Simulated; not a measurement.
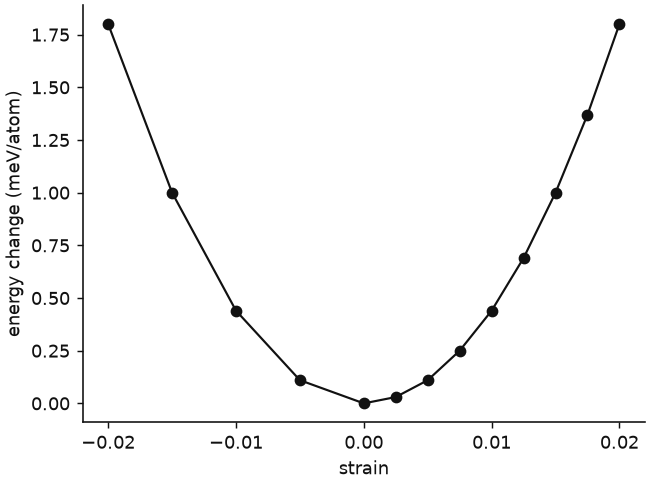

The figure shows the energy change against strain.

Calculation: homogeneous strain of a crystal along one Voigt pattern with engineering shear, fractional coordinates fixed, by plane-wave density functional theory with PAW datasets, free energies less that of the undisturbed cell, pressure positive in compression; scalar-relativistic. Level: PBEsol, no spin polarisation.

For which of these solids was it computed?
A. BN, P6_3mc (No. 186), 6.0 Å³/atom, strain pattern [1, 1, 0, 0, 0, 0]
B. C, R-3m (No. 166), 5.6 Å³/atom, strain pattern [0, 0, 1, 0, 0, 0]
C. Si₂Ni, Fm-3m (No. 225), 13.1 Å³/atom, strain pattern [1, -1, 0, 0, 0, 0]

C, Si₂Ni: energy change from 0.00 meV/atom to 1.80 meV/atom. The others give: BN, energy change from 0 meV/atom to 1251 meV/atom; C, energy change from 0.00 meV/atom to 93.18 meV/atom.

For BN, limits of the calculation: reference crystal is not relaxed.

For Si₂Ni, limits of the calculation: no spin polarisation, a magnetic state may lie lower.

Timing: 29 of the runs behind this (PBEsol single point; inputs of 3 to 10 atoms) took 4.5 to 32 s of wall time each (median 13 s), on 1 to 2 threads of Intel Xeon Platinum 8259CL (Skylake/Cascade Lake) or Intel Xeon at 2.7 GHz. The hosts were shared with other jobs. The program was a development build.
